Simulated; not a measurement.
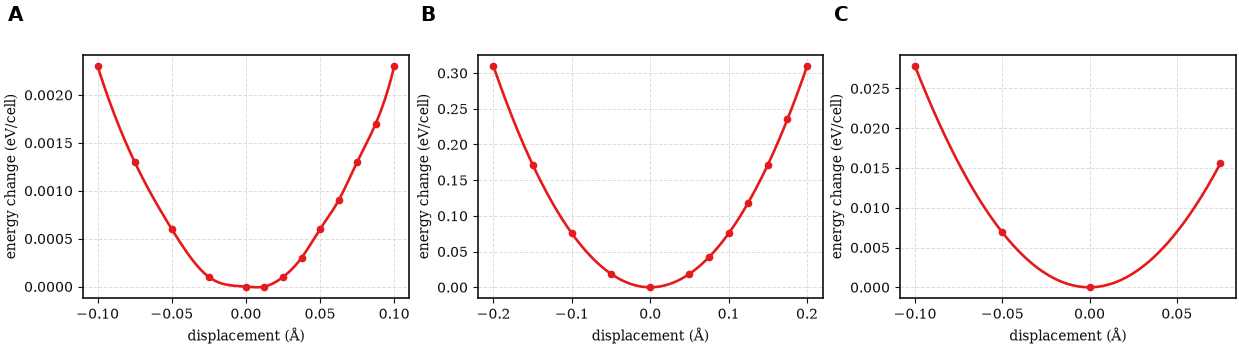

Each panel shows the energy change against displacement for one of these solids: AlN, F-43m (No. 216), 10.4 Å³/atom, moved element Al, direction [0.70711, -0.70711, 0.0]; NaH, Pm-3m (No. 221), 12.9 Å³/atom, moved element Na, direction [0.0, 1.0, 0.0]; TiZn, Pm-3m (No. 221), 15.2 Å³/atom, moved element Ti, direction [-0.57735, -0.57735, -0.57735].

Calculation: all atoms of one element of a crystal moved along a line, all else fixed, by plane-wave density functional theory with PAW datasets, free energies less that of the undisturbed cell, pressure positive in compression; scalar-relativistic. Level: r2SCAN, no spin polarisation.

Which panel belongs to which solid?

A is NaH (energy change from 0.0000 eV/cell to 0.0023 eV/cell); B is AlN (energy change from 0.0000 eV/cell to 0.3096 eV/cell); C is TiZn (energy change from 0.0000 eV/cell to 0.0278 eV/cell).

For AlN, limits of the calculation: reference crystal is not relaxed.

For NaH, limits of the calculation: reference crystal is not relaxed.

For TiZn, limits of the calculation: reference crystal is not relaxed.

Time and hardware: 21 of the runs behind this (r2SCAN single point; inputs of 2 atoms) needed 4.2 to 70 s of wall time each (median 17 s), on one thread of Intel Xeon at 2.5 GHz (Skylake/Cascade Lake), where recorded. Some hosts were shared, so the times are rough. The program was a development build.
